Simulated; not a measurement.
AlCo

```xyz
6
Lattice="2.3623 -2.3623 0.0000 0.0000 2.3623 -2.3623 4.0160 4.0160 4.0160" Properties=species:S:1:pos:R:3 pbc="T T T"
Al    0.0000    0.0000    0.0000
Al    2.9135    0.5512    0.5512
Al    3.4648    3.4648    1.1024
Co    1.4568    1.4568   -0.9056
Co    2.0080    2.0080    2.0080
Co    4.9215    2.5592    2.5592
```

Space group R-3m; a cell that goes back to a database of computed crystals (as listed there, or changed since), not necessarily the ambient phase; computed pressure about 28 GPa in this cell; computed without spin polarisation.

These are results of DFT PBEsol, scalar-relativistic, plane waves, PAW, not measurements.

> Predict the valence pseudo-density and electron localisation function between the atoms.

Al–Co (2.25 Å): the density is about 0.42 e/Å³ at the midpoint; the ELF is about 0.35 at the midpoint.

> Metal or insulator at this level of theory?

It is gapless in this calculation (a metal or semimetal).

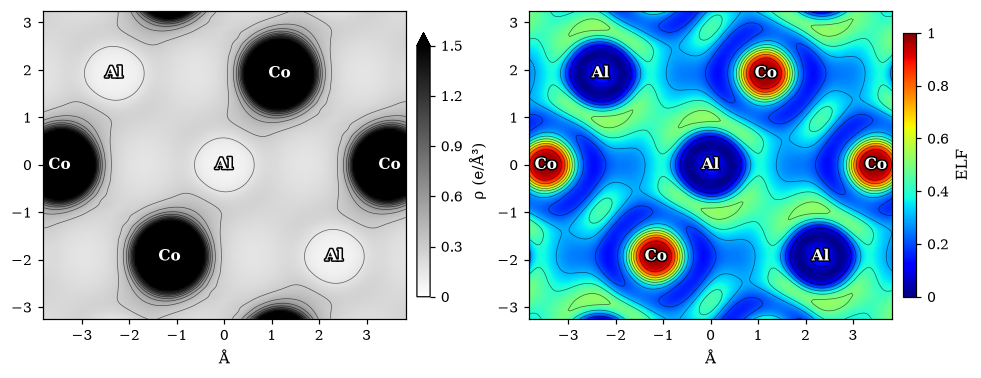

Computed valence pseudo-density and electron localisation function on the (110) plane of the conventional cell, in this order. 

Core electrons are frozen (PAW), and the valence fields are smoothed inside the atomic spheres.

Time and hardware: the PBEsol single point behind this (2 atoms in its input) took 10 s of wall time on one thread of Intel Xeon Platinum 8375C (Ice Lake), with a peak memory of 0.49 GiB. Launch command: `dft run input.yaml --threads 1 --pin off --max-ram 2560MiB --backend cpu --events-out ev --progress --plain --runs-dir out`. The host was shared with other jobs. The program was a development build.
